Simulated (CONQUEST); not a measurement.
## Energy of MgH₂ along an even scaling of the cell

System: MgH₂ (6 atoms in the cell).
Method: Kohn-Sham DFT of a periodic cell, LDA, PseudoDojo NC PBE, no spin polarisation (CONQUEST 1.3).

The 7 runs differ only in the geometry, by an even scaling of the cell at fixed fractional positions. The structure derives from a Materials Project entry.

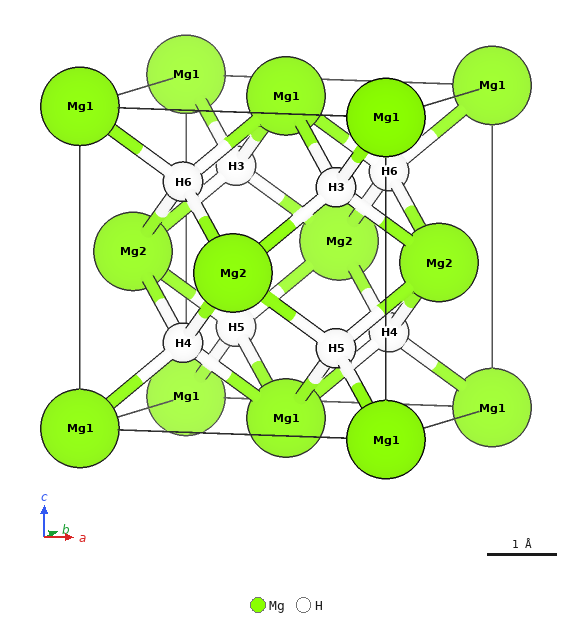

Figure 1. The structure of run 4 (ball-and-stick view of the cell 2 times as large as that of the calculation, set on its symmetry axes, seen slightly off an axis; atoms are numbered from 1 in the order of the input).

**Input of run 4**
```
IO.Title MgH2
IO.Coordinates coords.dat
IO.FractionalAtomicCoords T
IO.Iprint 2
IO.Iprint_init 1
General.NumberOfSpecies 2
General.PseudopotentialType hamann
General.FunctionalType 3
General.DifferentFunctional T
AtomMove.TypeOfRun static
AtomMove.FullStress T
Grid.PointsAlongX 32
Grid.PointsAlongY 32
Grid.PointsAlongZ 48
DM.SolutionMethod diagon
Diag.MPMesh T
Diag.GammaCentred T
Diag.MPMeshX 6
Diag.MPMeshY 6
Diag.MPMeshZ 4
Diag.kT 0.00183747
minE.SCTolerance 1e-6
Diag.SmearingType 1
Diag.MPOrder 2
SC.MaxIters 100
IO.AtomChargeOutput T
%block ChemicalSpeciesLabel
1 24.310 Mg
2 1.010 H
%endblock
```

Command:
```bash
Conquest
```

Lattice vectors (Å) and fractional positions of run 4:
```
   3.367337    0.000000    0.000000
   0.000000    3.367337    0.000000
   0.000000    0.000000    4.762134
Mg  0.000000  0.000000  0.000000
Mg  0.500000  0.500000  0.500000
H   0.000000  0.500000  0.750000
H   0.500000  0.000000  0.250000
H   0.000000  0.500000  0.250000
H   0.500000  0.000000  0.750000
```

Run 5 has the same physical settings and fractional positions; its lattice vectors (Å) are:
```
   3.389638    0.000000    0.000000
   0.000000    3.389638    0.000000
   0.000000    0.000000    4.793673
```

**Results, with one run withheld**

```csv
run,volume per atom (Å³),"free energy per atom, from the lowest run given (meV)",pressure (GPa)
1,8.460,21.76,7.87
2,8.640,13.94,6.10
3,8.820,8.08,4.42
4,9.000,3.87,3.11
5,9.180,?,?
6,9.360,0.00,0.55
7,9.540,0.00,−0.58
```

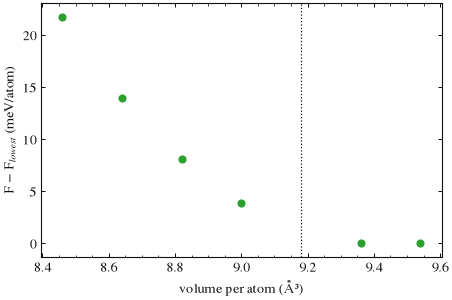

Figure 2. Free energy per atom of the runs given; the dotted line marks run 5.

Estimate the energy of run 5 from the others.

A cubic polynomial in V^(−2/3) (the Birch–Murnaghan form), fitted to the 6 runs given, misses them by at most 0.02 meV per atom. With x = V^(−2/3) − 0.23187 Å⁻², it reads F = 4.7458 + 1209.7 x + 75397 x² + 80771 x³ (meV per atom). At run 5 it gives 1.25 meV per atom, and the run itself gives 1.23. The slope of the fit gives a pressure −dF/dV of 1.71 GPa there, and the run prints 1.67 GPa. The fit has its minimum at 9.449 Å³ per atom, where V d²F/dV² gives 55.4 GPa: the bulk modulus at this level, since symmetry fixes the shape and the positions.

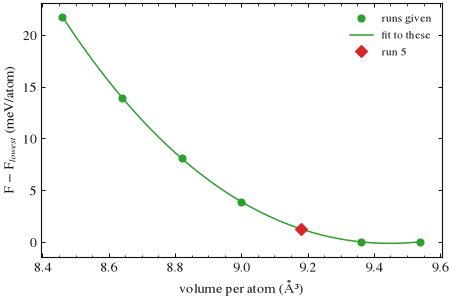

Figure 3. The fit and the withheld run.

**Some lines of the output (run 5)**
```
[...]
          DFT Total Energy                 :      -120.474765623864556 Ha
          Free Energy (E-TS)               :      -120.480647893106124 Ha
          DFT Total Energy                 :      -120.480319215252862 Ha
          Free Energy (E-TS)               :      -120.480363996249679 Ha
          DFT Total Energy                 :      -120.480368521556997 Ha
          Free Energy (E-TS)               :      -120.480365556256231 Ha
          DFT Total Energy                 :      -120.480367873780423 Ha
          Free Energy (E-TS)               :      -120.480363538679910 Ha
          DFT Total Energy                 :      -120.480368621965212 Ha
          Free Energy (E-TS)               :      -120.480363685001990 Ha
          DFT Total Energy                 :      -120.480368764130532 Ha
      | Free Energy as E-TS      =      -120.480363685001990 Ha
      |* DFT total energy        =      -120.480368764130532 Ha
    force: Average pressure:      1.67088017 GPa
```

Notes: Also noted for this run: read_and_write: Functional in input file differs to pseudopotential but proceeding: 3 101. Points of doubt noted for this run: potential of other functional; small atomic basis. With a small basis of atomic orbitals these values can differ much from converged plane-wave results.

Time and hardware: 7 timed runs behind this (LDA equation of state) needed 10 to 13 s of wall time each (median 11 s), on one thread of Intel Xeon Platinum 8488C (Sapphire Rapids). The hosts were shared with other jobs.
